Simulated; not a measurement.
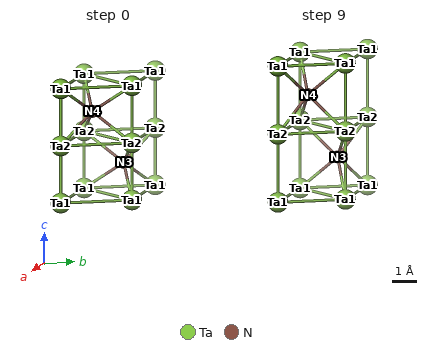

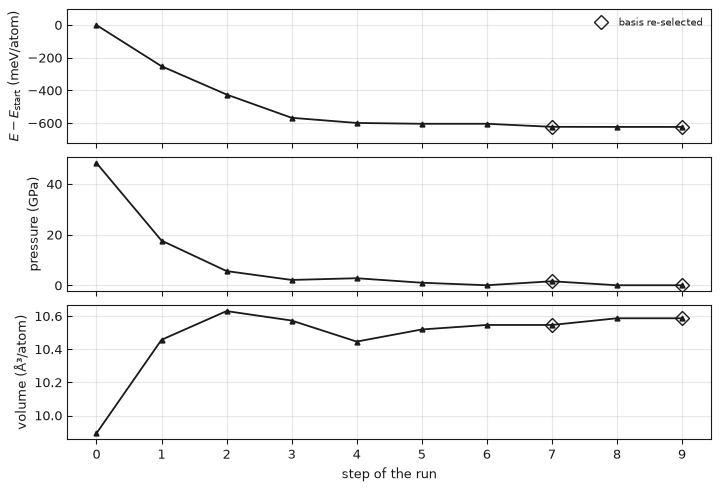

First and last geometry of a relaxation of solid TaN (set up in P6_3/mmc) (coarse preliminary run), with the history of the run. A ball-and-stick model of the cell of the calculation, seen slightly off an axis.

Computed with DFT PBEsol, scalar-relativistic, plane waves, PAW.

Input
```yaml
crystal:
  lattice:
    - [3.0480019786, 0.0, 0.0]
    - [-1.5240009893, 2.6396471442, 0.0]
    - [0.0, 0.0, 4.918]
  atoms:
    - { symbol: Ta, position: [0.0, 0.0, 0.0] }
    - { symbol: Ta, position: [0.0, 0.0, 0.5] }
    - { symbol: "N", position: [0.3333333333, 0.6666666667, 0.25] }
    - { symbol: "N", position: [0.6666666667, 0.3333333333, 0.75] }
basis:
  ecutwfc: 420
kpoints:
  mp_grid: { grid: [6, 6, 4] }
hamiltonian:
  xc: pbesol
scf:
  occupations: { method: gaussian, width: 0.1 }
output:
  forces: true
  stress: true
  eigenvalues: true
relax:
  adjacent_minimum: "off"
  f_tol: 0.05
  max_steps: 80
  cell: { stress_tol: 0.5 }
```

Command:
```bash
dft run input.yaml --threads 4 --pin off --max-ram 10240MiB --backend cpu --events-out ev --progress --plain --runs-dir out
```

> What do the curves and the structures tell?

It converged. No atom moves by more than 0.005 Å relative to the cell. The drawn cell changes as follows: a = b 3.048 → 2.890 Å (−5.2 %), c 4.918 → 5.854 Å (+19.0 %); the volume changes by +7.0 %. Among the contacts that change: Ta1–Ta2 2.459 → 2.927 Å, Ta1–Ta1 3.048 → 2.890 Å, Ta1–N3 2.147 → 2.220 Å. Among the angles between lasting bonds that change: Ta1–N4–Ta2 69.9° → 82.5°, Ta1–N4–Ta1 90.5° → 81.3°, Ta1–N4–Ta2 131.6° → 135.8°. The space group stays P6_3/mmc (No. 194). The energy falls by 623 meV per atom in 7 accepted moves (9 points after the start). All forces vanish by symmetry, so only the cell relaxes. Pressure: 48.34 GPa at the start and 0.09 GPa at the end. At 2 points the geometry stayed and the basis and grid were re-selected for the new cell (energy shift of 18.6 meV per atom at most each time).
